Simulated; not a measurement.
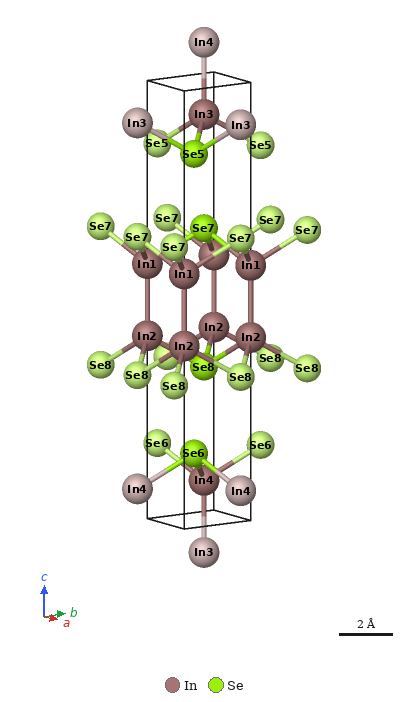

**Figure 1.** The input geometry (ball-and-stick view of the cell of the calculation, seen slightly off an axis; neighbours outside the cell are drawn fainter; atoms are numbered from 1 in the order of the input). An atom can appear more than once, as a periodic image.

Geometry relaxation, with input and output: InSe

The run: geometry relaxation of InSe (P-6m2, 8 atoms in the cell). Method and program: DFT PBEsol, scalar-relativistic, plane waves, PAW, no spin polarisation.

The structure derives from a Materials Project entry. Figures and captions count atoms from 1; the log counts them from 0 in places.

Output:
```
Engine: dft, x86_64-unknown-linux-gnu
Pseudopotentials: kind: paw
Pseudopotential: In, paw, valence charge 13, recommended cutoff 420 eV (normal), In.paw
Pseudopotential: Se, paw, valence charge 16, recommended cutoff 420 eV (normal), Se.paw
Functional definition: PBEsol
  exchange = pbesol_x
  correlation = pbesol_c
Crystal: 8 atoms, lattice volume = 234.678 Å³
Basis set: ecut = 420 eV, 4629 PW (Γ), exchange–correlation on 54×54×240 points (8 copies of the dense FFT grid, shifted against one another)
Bands: 70, of which v1, the nominal top of the filled ones, is band 58 counted from 1 (57 counted from 0)
Symmetry: 12 space group operations
Space group: P-6m2 (ITA 187), of the structure as read, at distance tolerance 6.2e-5 Å
k-points: 38 of 288 (time reversal used)
Non-local potential: In, projectors of the file, l = 0: 2, l = 1: 2, l = 2: 2, l = 3: 2
Non-local potential: Se, projectors of the file, l = 0: 2, l = 1: 2, l = 2: 3, l = 3: 1
PAW form: soft (Blöchl's): semilocal exchange-correlation on the pseudo side does not see the compensation charge
PAW frozen core: In, regenerated for the run's functional, and the local potential with it (the file was generated under x = pbe(κ = 0.804, μ = 0.2195149727645171), c = pbe(β = 0.06672455060314922))
PAW frozen core: Se, regenerated for the run's functional, and the local potential with it (the file was generated under x = pbe(κ = 0.804, μ = 0.2195149727645171), c = pbe(β = 0.06672455060314922))
PAW one-centre angular grid: In, 590 points (default); XC on 64 Gauss nodes
PAW one-centre angular grid: Se, 590 points (default); XC on 64 Gauss nodes
Initial density: superposition of atomic densities (neutral atoms: chi_scale 0, normalization atom), corrected by the library's trained network
Initial wavefunctions: pseudopotential atomic-orbital guess
Functional: x = pbesol(κ = 0.804, μ = 0.12345679012345678), c = pbesol(β = 0.046)
SCF iter   1: F=—  HF=-43802.341431 eV  |F-HF|=—  |Δ(HF+E_count)|=         —  Δρ=4.29e-3  dr2=9.08e-2  ethr=1.77e-3  ⟨swp⟩=6.3  Hψ=10608  notcnv=0  defer=2
preconditioner: auto → Resta (q_TF=auto, 2.426 Å⁻¹)  ε∞=3.3  [insulator: Δε(μ)=0.356 eV  Ē_g=13.858 eV  σ=0.020 eV  W_gap=1.00  n_scr=66 (ndim 8)  ℏωp=21.1 eV  f_vac=0.088  D(μ)=0.00/eV (n_scr^D=0)  ε∞_Penn≈3.3]
SCF iter   2: F=—  HF=-43802.320504 eV  |F-HF|=—  |Δ(HF+E_count)|=   2.09e-2  Δρ=1.45e-3  dr2=5.37e-3  ethr=7.82e-5  ⟨swp⟩=2.9  Hψ=3892  notcnv=0  defer=283
SCF iter   3: F=—  HF=-43802.319847 eV  |F-HF|=—  |Δ(HF+E_count)|=   6.57e-4  Δρ=6.43e-4  dr2=1.19e-3  ethr=4.63e-6  ⟨swp⟩=2.1  Hψ=3749  notcnv=0  defer=283
SCF iter   4: F=—  HF=-43802.319987 eV  |F-HF|=—  |Δ(HF+E_count)|=   1.40e-4  Δρ=1.82e-4  dr2=1.03e-4  ethr=1.03e-6  ⟨swp⟩=2.0  Hψ=2930  notcnv=0  defer=283
SCF iter   5: F=—  HF=-43802.320047 eV  |F-HF|=—  |Δ(HF+E_count)|=   6.02e-5  Δρ=4.28e-5  dr2=4.80e-6  ethr=8.84e-8  ⟨swp⟩=2.0  Hψ=3078  notcnv=0  defer=283
SCF iter   6: F=—  HF=-43802.320087 eV  |F-HF|=—  |Δ(HF+E_count)|=   4.01e-5  Δρ=9.97e-6  dr2=3.58e-7  ethr=4.14e-9  ⟨swp⟩=2.0  Hψ=4358  notcnv=0  defer=283
SCF iter   7: F=—  HF=-43802.320088 eV  |F-HF|=—  |Δ(HF+E_count)|=   2.80e-7  Δρ=4.16e-6  dr2=1.02e-7  ethr=8.62e-11  ⟨swp⟩=13.6  Hψ=22215  notcnv=0
SCF iter   8: F=-43802.320088 eV  HF=-43802.320088 eV  |F-HF|=7.41e-9  |Δ(HF+E_count)|=   2.19e-8  Δρ=1.55e-6  dr2=1.17e-8  ethr=8.62e-11  ⟨swp⟩=7.8  Hψ=14926  notcnv=0
SCF 1 converged in 8 iterations: F = -43802.320088 eV  dr2 = 1.17e-8
  greatest PAW one-centre occupation: 1.000 electrons in one spin orbital (limit 2), on the Se atom at site 6 (counted from 0), in its partial waves of l = 2
relax step   1: F+E_penalty+E_count = -43802.32008779 eV  Δ(F+E_penalty+E_count) = +0.000e0 eV  max|allowed force component| = 9.169e-4 eV/Å  Δτ_max = 0.0000 Å  P = -0.002 GPa  Ω = 234.678 Å³  (8 SCF iters, dr2 threshold 1.00e-7 eV, accepted)
Initial density: handed on by an earlier stage of this run
Initial wavefunctions: pseudopotential atomic-orbital guess (no wavefunctions were taken with the density)
iter 1 solved again at ethr=1.55e-8 eV; its pass at ethr=3.10e-3 eV (dr2=1.80e-5 eV) is discarded
SCF iter   1: F=—  HF=-43802.320051 eV  |F-HF|=—  |Δ(HF+E_count)|=         —  Δρ=1.54e-6  dr2=1.16e-8  ethr=1.55e-8  ⟨swp⟩=3.1  Hψ=18600  notcnv=0
preconditioner: auto → Resta (q_TF=auto, 2.426 Å⁻¹)  ε∞=3.3  [insulator: Δε(μ)=0.371 eV  Ē_g=13.890 eV  σ=0.020 eV  W_gap=1.00  n_scr=66 (ndim 8)  ℏωp=21.1 eV  f_vac=0.078  D(μ)=0.00/eV (n_scr^D=0)  ε∞_Penn≈3.3]
SCF iter   2: F=—  HF=-43802.320088 eV  |F-HF|=—  |Δ(HF+E_count)|=   3.64e-5  Δρ=9.03e-7  dr2=2.90e-9  ethr=9.99e-12  ⟨swp⟩=2.1  Hψ=4727  notcnv=0
SCF iter   3: F=—  HF=-43802.320088 eV  |F-HF|=—  |Δ(HF+E_count)|=   4.98e-9  Δρ=5.17e-7  dr2=1.11e-9  ethr=2.50e-12  ⟨swp⟩=2.0  Hψ=3233  notcnv=0
SCF iter   4: F=-43802.320088 eV  HF=-43802.320088 eV  |F-HF|=7.28e-12  |Δ(HF+E_count)|=   2.96e-9  Δρ=1.02e-7  dr2=3.99e-11  ethr=1.00e-12  ⟨swp⟩=4.8  Hψ=13083  notcnv=0
SCF 2 converged in 4 iterations: F = -43802.320088 eV  dr2 = 3.99e-11
relax step   2: F+E_penalty+E_count = -43802.32008780 eV  Δ(F+E_penalty+E_count) = -6.919e-9 eV  max|allowed force component| = 9.000e-4 eV/Å  Δτ_max = 0.0000 Å  P = -0.002 GPa  Ω = 234.678 Å³  stress off target by 2.63e-3 GPa  SCF on the basis re-selected at this cell (its energy is not comparable with the rows above)  (4 SCF iters)
```

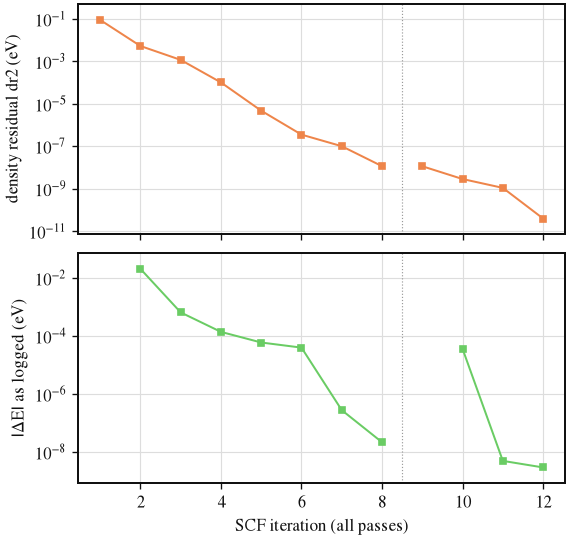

**Figure 2.** Convergence of the self-consistent field: density residual dr2 and size of the energy change against the SCF iteration. The dotted lines part the SCF passes of the relaxation: geometry steps, rejected trials and re-solves on a re-selected basis. The passes take 8 and 4 iterations.

```
basis re-selected at this cell: Δ(F+E_penalty+E_count) = -6.919e-9 eV, ΔP = +0.000 GPa vs the last step (what re-selecting the basis moved, of the pressure what is left beyond the Pulay correction that the steps carried, after the strain that the cell walked since its last selection, with what the two solves' SCF thresholds leave and, on support functions, any second-order correction that the steps lacked; it is no measure of the basis error at this ecutwfc). This SCF's stress stands 2.63e-3 GPa from its target on what of the cell is left free (relax.cell.stress_tol is 5.00e-2 GPa) and its largest allowed force component is 9.00e-4 eV/Å (relax.f_tol is 5.00e-3 eV/Å): within both
SCF converged after 4 iterations
Free energy (F): -43802.320088 eV
Harris-Foulkes:  -43802.320088 eV  (|F-HF|=7.28e-12)
Internal energy: -43802.320088 eV  (E = F + TS)
E sigma→0 (E₀):  -43802.320088 eV
Fermi energy:    7.266264 eV
--- Per-component energies (eV) ---
  E_band       = -1846.762360
  E_kinetic    = 1446.210140
  E_local      = -15854.656845  (includes V_loc(G=0)·N_el)
  E_nonlocal   = -896.879751
  E_hartree    = 7294.801786
  E_xc         = -1265.798071
  E_vxc        = -789.986828  (∫ρ·V_xc dr)
  E_paw        = -23808.206088  (= ΣΔE_a)
  E_vpaw       = -341.050360  (= ΣTr[D̂ρ^β])
  E_aug_tail   = -0.002312  (compensation charges beyond the density's cutoff)
  E_ewald      = -10722.766358
  E_core_change = 4.977412  (= ΣΔE_core)
  E_smearing   = -0.000000  (= −TS)
  E_closure    = -0.000000  (closes the sum)
  Σ components = -43802.320088   (vs F -43802.320088, Δ=0.00e0)
--- Forces (eV/Å), atoms counted from 1 ---
  atom   1  In     0.00000000    -0.00000000    -0.00037002
  atom   2  In    -0.00000000    -0.00000000     0.00037002
  atom   3  In     0.00000000    -0.00000000     0.00041097
  atom   4  In     0.00000000    -0.00000000    -0.00041097
  atom   5  Se     0.00000000     0.00000000     0.00087257
  atom   6  Se     0.00000000     0.00000000    -0.00087257
  atom   7  Se    -0.00000000     0.00000000    -0.00090002
  atom   8  Se    -0.00000000     0.00000000     0.00090002
  max |Σ_I F_I| component: 2.54e-17 eV/Å
--- Stress (GPa, compression-positive) ---
       -0.002625      -0.000000       0.000000
       -0.000000      -0.002625       0.000000
        0.000000       0.000000      -0.001591
  P = ⅓ Tr σ = -0.0023 GPa (-0.023 kbar)
--- Band table (eV; the first three rows and the last of 38) ---
  k-point 0: bands = ["-40.4159", "-40.4159", "-40.4159", "-40.4159", "-40.4138", "-40.4138", "-40.4138", "-40.4138", "-40.3884", "-40.3884", "-40.3884", "-40.3884", "-40.3858", "-40.3858", "-40.3858", "-40.3858", "-40.3780", "-40.3780", "-40.3753", "-40.3753", "-7.6675", "-7.6621", "-7.4686", "-7.4686", "-7.4629", "-7.4629", "-7.3785", "-7.3785", "-7.3729", "-7.3729", "-7.3691", "-7.3691", "-7.3634", "-7.3634", "-7.1853", "-7.1853", "-7.1824", "-7.1797", "-7.1797", "-7.1715", "-6.4417", "-6.2872", "-6.1990", "-6.0377", "0.7164", "1.0465", "2.7803", "3.6562", "5.5529", "5.7408", "5.7408", "5.8151", "5.8151", "5.8970", "5.8970", "5.9781", "5.9781", "7.0808", "7.4517", "8.7291", "9.1002", "9.1711", "11.3229", "11.3229", "11.4027", "11.4027", "12.3250", "12.5623", "12.5623", "12.6848"]
  k-point 1: bands = ["-40.4159", "-40.4159", "-40.4159", "-40.4159", "-40.4138", "-40.4138", "-40.4138", "-40.4138", "-40.3884", "-40.3884", "-40.3884", "-40.3884", "-40.3858", "-40.3858", "-40.3858", "-40.3858", "-40.3780", "-40.3780", "-40.3753", "-40.3753", "-7.6675", "-7.6621", "-7.4686", "-7.4686", "-7.4629", "-7.4629", "-7.3785", "-7.3785", "-7.3729", "-7.3729", "-7.3691", "-7.3691", "-7.3634", "-7.3634", "-7.1853", "-7.1853", "-7.1797", "-7.1797", "-7.1794", "-7.1747", "-6.3874", "-6.3866", "-6.0963", "-6.0951", "0.8608", "0.8636", "3.1850", "3.1904", "5.7673", "5.7673", "5.7709", "5.7709", "5.9445", "5.9445", "5.9483", "5.9483", "6.1587", "6.1899", "8.2246", "8.2825", "9.1504", "9.1675", "11.3583", "11.3583", "11.3643", "11.3643", "12.5401", "12.5870", "12.6206", "12.6206"]
  k-point 2: bands = ["-40.4159", "-40.4159", "-40.4159", "-40.4159", "-40.4138", "-40.4138", "-40.4137", "-40.4137", "-40.3884", "-40.3884", "-40.3884", "-40.3884", "-40.3858", "-40.3858", "-40.3858", "-40.3858", "-40.3780", "-40.3780", "-40.3753", "-40.3753", "-7.6675", "-7.6621", "-7.4973", "-7.4904", "-7.4675", "-7.4618", "-7.4149", "-7.4072", "-7.3734", "-7.3712", "-7.3678", "-7.3655", "-7.3654", "-7.3597", "-7.2147", "-7.2074", "-7.1859", "-7.1803", "-7.1380", "-7.1325", "-6.3605", "-6.2132", "-6.1254", "-5.9699", "0.7665", "1.0713", "2.8132", "3.5438", "5.1761", "5.3838", "5.3876", "5.6220", "5.6410", "5.7252", "5.8172", "5.9051", "5.9096", "7.0348", "7.9889", "8.9336", "9.4958", "9.5295", "10.9630", "11.0078", "11.3903", "11.4871", "12.1325", "12.3677", "12.4957", "12.7024"]
  k-point 37: bands = ["-40.4157", "-40.4157", "-40.4157", "-40.4157", "-40.4136", "-40.4136", "-40.4136", "-40.4136", "-40.3884", "-40.3884", "-40.3884", "-40.3884", "-40.3859", "-40.3859", "-40.3859", "-40.3859", "-40.3778", "-40.3778", "-40.3752", "-40.3752", "-7.8001", "-7.7950", "-7.7034", "-7.6984", "-7.6020", "-7.5965", "-7.4906", "-7.4849", "-7.3694", "-7.3637", "-7.3281", "-7.3224", "-7.3166", "-7.3110", "-7.2234", "-7.2184", "-7.2178", "-7.2127", "-7.0132", "-7.0079", "-4.9643", "-4.9617", "-4.8937", "-4.8911", "0.8244", "0.8339", "1.5845", "1.6012", "3.0791", "3.1289", "3.3649", "3.4368", "4.4958", "4.5779", "4.6938", "4.9915", "5.2177", "5.4951", "8.6778", "8.8842", "9.3951", "9.6163", "10.1845", "10.4945", "11.2085", "11.6405", "12.7650", "12.8116", "13.5933", "13.6416"]
--- Relaxed structure (1 steps of the walk, 1 accepted, 1 SCFs on fresh bases) ---
  F+E_penalty+E_count = -43802.32008780 eV   max|allowed force component| = 9.000e-4 eV/Å   (the final SCF, on the basis selected at the relaxed cell)
  cell:  # Å, volume = 234.6781 Å³
    - [4.008233830272284, 2.8867320943265056e-11, 0.0]
    - [-2.004116915161142, 3.471232321309569, 0.0]
    - [0.0, 0.0, 16.8669189884]
  atoms:
    - { symbol: In, position: [-1.8503717076008884e-17, -3.238150488543893e-17, 0.5823102511] }
    - { symbol: In, position: [-1.8503717076008884e-17, -3.238150488543893e-17, 0.4176897489] }
    - { symbol: In, position: [0.3333333333333333, 0.6666666666666666, 0.9176962948999999] }
    - { symbol: In, position: [0.3333333333333333, 0.6666666666666666, 0.08230370509999999] }
    - { symbol: Se, position: [0.6666666666666667, 0.3333333333333333, 0.841943525] }
    - { symbol: Se, position: [0.6666666666666667, 0.3333333333333333, 0.158056475] }
    - { symbol: Se, position: [0.3333333333333333, 0.6666666666666666, 0.6580512579] }
    - { symbol: Se, position: [0.3333333333333333, 0.6666666666666666, 0.3419487421] }
```

Trajectory as extended XYZ (Å, eV, eV/Å), 2 frames, from step=1 to step=2:
```
8
Lattice="4.0082 0.0000 0.0000 -2.0041 3.4712 0.0000 0.0000 0.0000 16.8669" Properties=species:S:1:pos:R:3:forces:R:3 step=1 energy=-43802.32009 pressure_GPa=-0.00
In    0.0000    0.0000    9.8218    0.0000   0.0000  -0.0003
In    0.0000    0.0000    7.0451    0.0000   0.0000   0.0003
In    0.0000    2.3142   15.4787    0.0000   0.0000   0.0004
In    0.0000    2.3142    1.3882    0.0000   0.0000  -0.0004
Se    2.0041    1.1571   14.2010    0.0000   0.0000   0.0008
Se    2.0041    1.1571    2.6659    0.0000   0.0000  -0.0008
Se    0.0000    2.3142   11.0993    0.0000   0.0000  -0.0009
Se    0.0000    2.3142    5.7676    0.0000   0.0000   0.0009
8
Lattice="4.0082 0.0000 0.0000 -2.0041 3.4712 0.0000 0.0000 0.0000 16.8669" Properties=species:S:1:pos:R:3:forces:R:3 step=2 energy=-43802.32009 pressure_GPa=-0.00
In    0.0000    0.0000    9.8218    0.0000   0.0000  -0.0004
In    0.0000    0.0000    7.0451    0.0000   0.0000   0.0004
In    0.0000    2.3142   15.4787    0.0000   0.0000   0.0004
In    0.0000    2.3142    1.3882    0.0000   0.0000  -0.0004
Se    2.0041    1.1571   14.2010    0.0000   0.0000   0.0009
Se    2.0041    1.1571    2.6659    0.0000   0.0000  -0.0009
Se    0.0000    2.3142   11.0993    0.0000   0.0000  -0.0009
Se    0.0000    2.3142    5.7676    0.0000   0.0000   0.0009
```

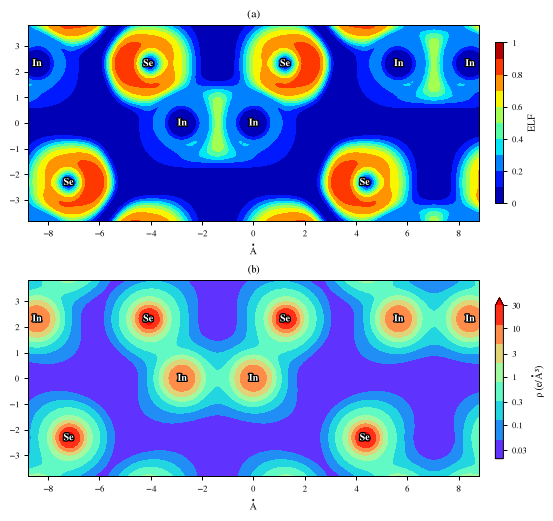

**Figure 3.** (a) electron localisation function; (b) valence electron density on the (110) plane of the conventional cell. The section cuts through In and Se sites. In–Se (2.64 Å): the density is about 0.4 e/Å³ at the midpoint; the ELF is about 0.50 at the midpoint. In–In (2.78 Å): the density is about 0.34 e/Å³ at the midpoint; the ELF is about 0.55 at the midpoint. Away from the nuclei the density in this plane falls to 0.007 e/Å³ at its lowest. The fields are those of the smooth PAW valence density.

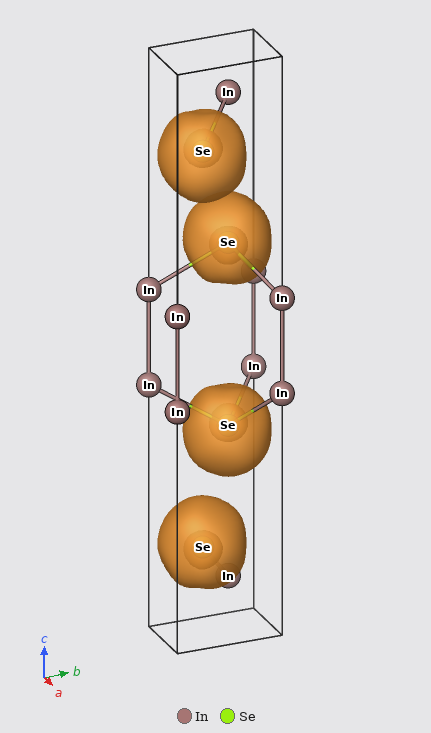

**Figure 4.** Isosurface of the ELF at 0.65 (orange), seen slightly off an axis. Only the valence region is drawn (cores and ρ < 0.01 e/Å³ removed). Sticks mark near contacts. The outline is the cell set on symmetry axes. Along the contacts the grid gives the following. In–Se (2.64 Å): the ELF is about 0.50 at the midpoint. In–In (2.78 Å): the ELF is about 0.55 at the midpoint.

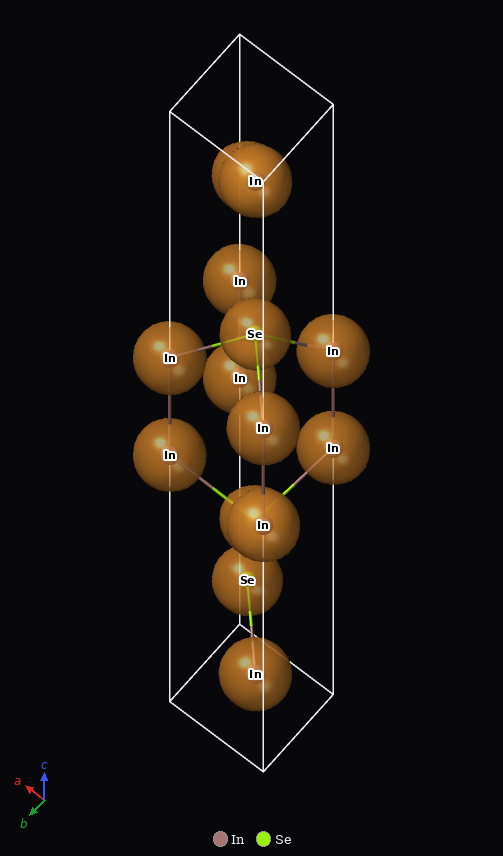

**Figure 5.** Isosurface of the valence pseudo-density at 0.8 e/Å³ (orange), seen at an oblique angle. Sticks mark near contacts. The outline is the cell set on symmetry axes. At this value the density breaks into separate islands; it holds about 70 % of the electrons treated as valence (semicore included). It is pinched off along the In–Se (2.64 Å) and In–In (2.78 Å) contacts. On the grid the lowest density along these lines, outside the cores, is 0.39 e/Å³ (In–Se, 2.64 Å) and 0.34 e/Å³ (In–In, 2.78 Å).

This output came from the following input.

Input:
```yaml
crystal:
  lattice:
    - [4.0082338303, 0.0, 0.0]
    - [-2.0041169152, 3.4712323213, 0.0]
    - [0.0, 0.0, 16.8669189884]
  atoms:
    - { symbol: In, position: [0.0, 0.0, 0.5823102511] }
    - { symbol: In, position: [0.0, 0.0, 0.4176897489] }
    - { symbol: In, position: [0.3333333333, 0.6666666667, 0.9176962949] }
    - { symbol: In, position: [0.3333333333, 0.6666666667, 0.0823037051] }
    - { symbol: Se, position: [0.6666666667, 0.3333333333, 0.841943525] }
    - { symbol: Se, position: [0.6666666667, 0.3333333333, 0.158056475] }
    - { symbol: Se, position: [0.3333333333, 0.6666666667, 0.6580512579] }
    - { symbol: Se, position: [0.3333333333, 0.6666666667, 0.3419487421] }
basis:
  ecutwfc: 420
kpoints:
  mp_grid: { grid: [12, 12, 2] }
hamiltonian:
  xc: pbesol
scf:
  occupations: { method: gaussian, width: 0.02 }
output:
  forces: true
  stress: true
  eigenvalues: true
  write_density: true
  write_potential: true
  elf: true
  volumetric_format: npy
relax:
  adjacent_minimum: "off"
  f_tol: 0.005
  max_steps: 80
  cell: { stress_tol: 0.05 }
```

Launch command:
```bash
dft run input.yaml --threads 4 --pin off --max-ram 10240MiB --backend cpu --events-out ev --progress --plain --runs-dir out
```

Summary:

```tsv
quantity	value
outcome	converged
space group (tolerance 0.01 Å)	P-6m2 (187)
electrons treated	116
free energy	−43802.3201 eV
Fermi energy	7.266 eV
gap on the k-point mesh	0.37 eV
pressure	0.00 GPa
final volume	234.68 Å³
largest force (length of the vector) at the end	0.001 eV/Å
final cell	a = 4.008 Å, b = 4.008 Å, c = 16.867 Å, α = 90.00°, β = 90.00°, γ = 120.00°
hardware	4 threads of Oxide Virtual Turin-like (Zen 5), 32 GiB of memory available, shared host
wall time	26 s (CPU time 95 s)
peak memory	0.96 GiB
```
